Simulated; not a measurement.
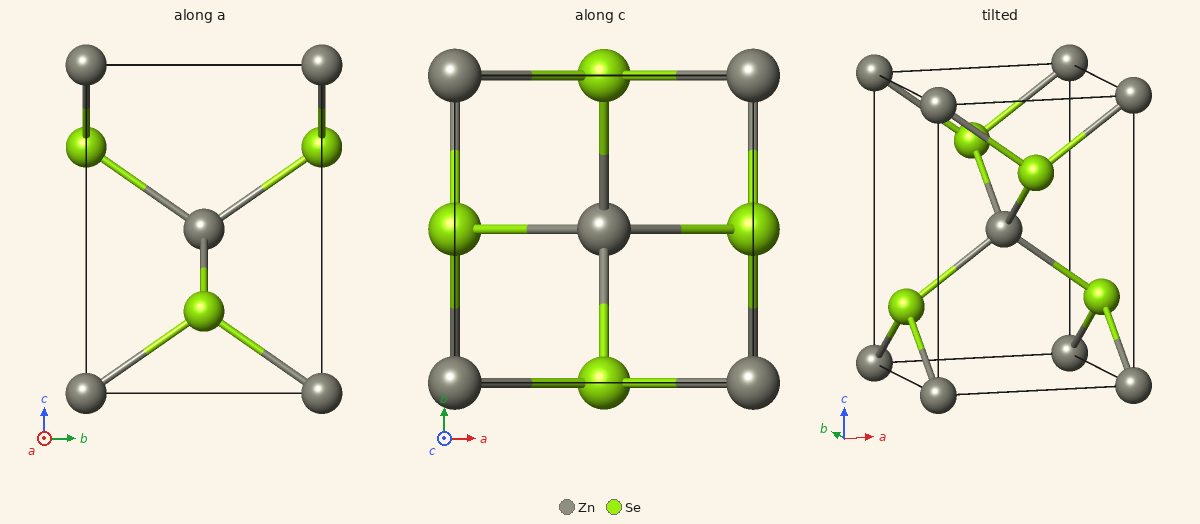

The image is a ball-and-stick drawing of a crystal, viewed along the a axis, along the c axis and slightly off an axis. Lines trace the edges of the conventional unit cell. Cell: a = 3.947 Å, b = 4.068 Å, c = 5.668 Å, α = 90.00°, β = 90.00°, γ = 90.00°.

The compound is ZnSe. The symmetry is that of Imm2 (No. 44), on a body-centred orthorhombic lattice. Atoms per cell: 4 (2 Zn, 2 Se). Each Zn atom is coordinated by four Se in a tetrahedral arrangement at about 2.4 Å. The neighbours of Se are four Zn in a tetrahedral arrangement at about 2.4 Å. The bonds build a three-dimensional framework.

Origin of the cell: a structure as deposited in the Crystallography Open Database. The cell was then strained or its atoms displaced on purpose. The program was used for an electronic-structure calculation on it.

Run time: the run behind this (2 atoms in its input) took 4.5 s of wall time on one thread (processor not recorded). The program was a development build.
